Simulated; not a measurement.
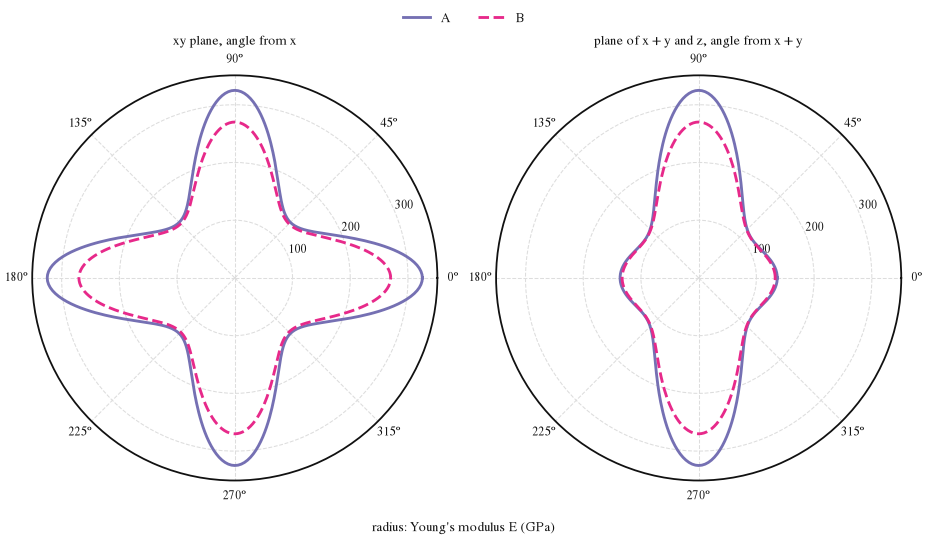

The figure compares two calculations of the directional Young's modulus. The first is for ScAs, space group Fm-3m (No. 225).

Cell as given: a = 3.728 Å, b = 3.728 Å, c = 3.728 Å, α = 60.00°, β = 60.00°, γ = 60.00°; 2 atoms.

Calculation: elastic stress-strain coefficients at zero temperature from small strains of the given cell, Voigt order xx yy zz yz xz xy, Cartesian axes of the cell vectors; plane waves with PAW datasets, Γ-centred k mesh. Level: LDA, no spin polarisation.

- wave cutoff: 420 eV
- k mesh: 14×14×14
- occupations: Fermi–Dirac
- smearing width: 0.15 eV
- ions: relaxed
- strain amplitude: 0.005

In the second, the cell is compressed by 4.5 % in volume, to 17.49 Å³/atom.

> Which of A and B is the second calculation, and what did the change do?

A. The bulk modulus rises from 118.2 to 140.3 GPa (+19 %), the shear modulus rises from 65.4 to 71.0 GPa (+8.6 %), the least Young's modulus over all directions hardly changes (113.4 and 114.1 GPa) and the largest rises from 270.1 to 325.0 GPa (+20 %). The shift of the bulk modulus amounts to a pressure derivative K′ = −d ln K/d ln V of 3.69.

For both, limits of the calculation: metal sensitive to the k mesh.

Timing: of two timed runs behind this (LDA elastic-constant; inputs of 2 atoms), the shorter took 3.3 min of wall time and the longer 3.5 min, on one thread (processor not recorded). Launch command: `dft run input.yaml --threads 1 --pin off --max-ram 1228MiB --backend cpu --events-out ev --progress --plain --runs-dir out`. The program was a development build.
